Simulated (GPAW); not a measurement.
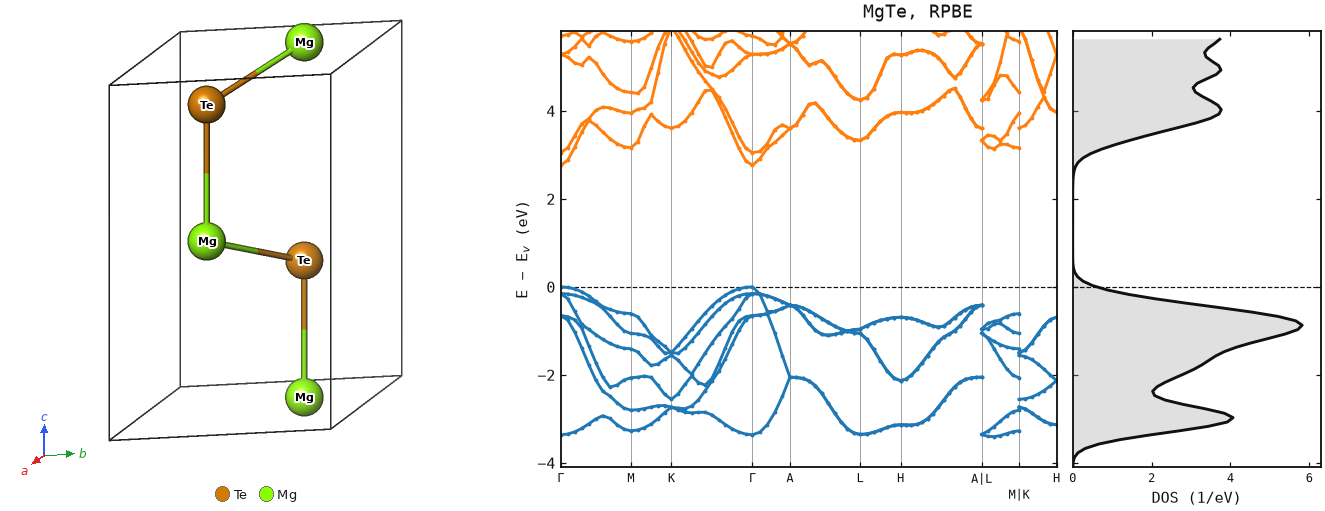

Band structure and density of states, beside the structure. Energies are counted from the top of the valence band. The DOS curve is built from the levels of the k mesh with Gaussians 0.55 eV wide, which also blur the band edges; ripples of that width can come from the mesh.

The material is wurtzite MgTe, space group P6_3mc, 4 atoms in the cell; a = 4.520 Å, c = 7.330 Å (hexagonal axes).

Method: RPBE, the program's PAW data sets (release 1.2.1) made for this functional, no spin polarisation, no spin-orbit coupling, 7×7×4 k mesh, 800 eV cutoff, Fermi-Dirac smearing of 0.05 eV (GPAW).

Read off the fundamental gap and say whether it is direct.

The material is gapped. The gap along this path is 2.76 eV and direct: both edges lie at Γ.

Where is the tallest peak of the filled states in the window?

Within the window shown, the tallest peak of the filled states lies 0.9 eV under the valence-band top, at about 5.8 states per eV and cell.

Spin-orbit coupling is left out, which matters for Te. LDA, GGA and most meta-GGA functionals understate gaps. The cell is at 4 GPa in this functional.

Cost: the RPBE band structure behind this (4 atoms in its input) needed 3.9 min on one thread of Intel Xeon 6975P-C (Granite Rapids). The host was shared with other jobs.
